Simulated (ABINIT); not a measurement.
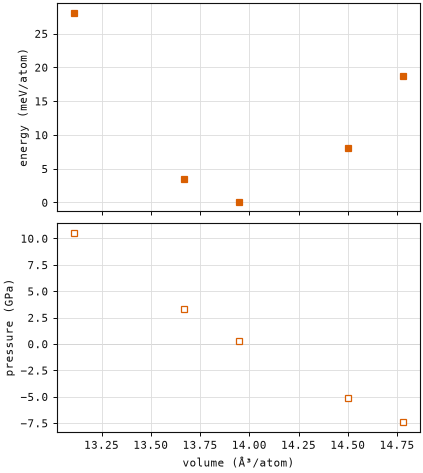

The picture above shows the energy and pressure against volume for YC₂, space group I4/mmm (No. 139).

Cell as given: a = 4.042 Å, b = 4.042 Å, c = 4.042 Å, α = 125.88°, β = 125.88°, γ = 80.08°; 3 atoms.

Computed with ABINIT 10.8.3: plane-wave DFT, no spin polarisation; energies at scaled volumes of the given cell, shape and fractions fixed, counted from the fit's minimum, third-order Birch-Murnaghan fit. Level: PBE.

- k mesh: 10×10×10
- occupations: Fermi–Dirac
- smearing width: 0.05 eV
- potentials: JTH PAW PBE v2.0
- wave cutoff: 517 eV
- program settings: ecut fine grid 1034.03 eV

The points at volume 13.39 Å³/atom and 14.22 Å³/atom are left out of the plot. What values does the calculation give there?

```csv
volume (Å³/atom),energy (meV/atom),pressure (GPa)
13.39,12.69,6.76
14.22,1.74,-2.57
```

Note: paw spheres overlap; pressures at fixed basis lie under the slope of the energies; the atomic fractions, and in a volume scan the shape, are frozen while scaling, which makes layered, chain and framework solids too stiff.

Time and hardware: the PBE equation of state behind this (3 atoms in its input) needed 5.7 min of wall time on one thread of Arm Neoverse V1. The command was `abinit run.abi > log 2>&1`. The host was shared with other jobs, which can slow a run.
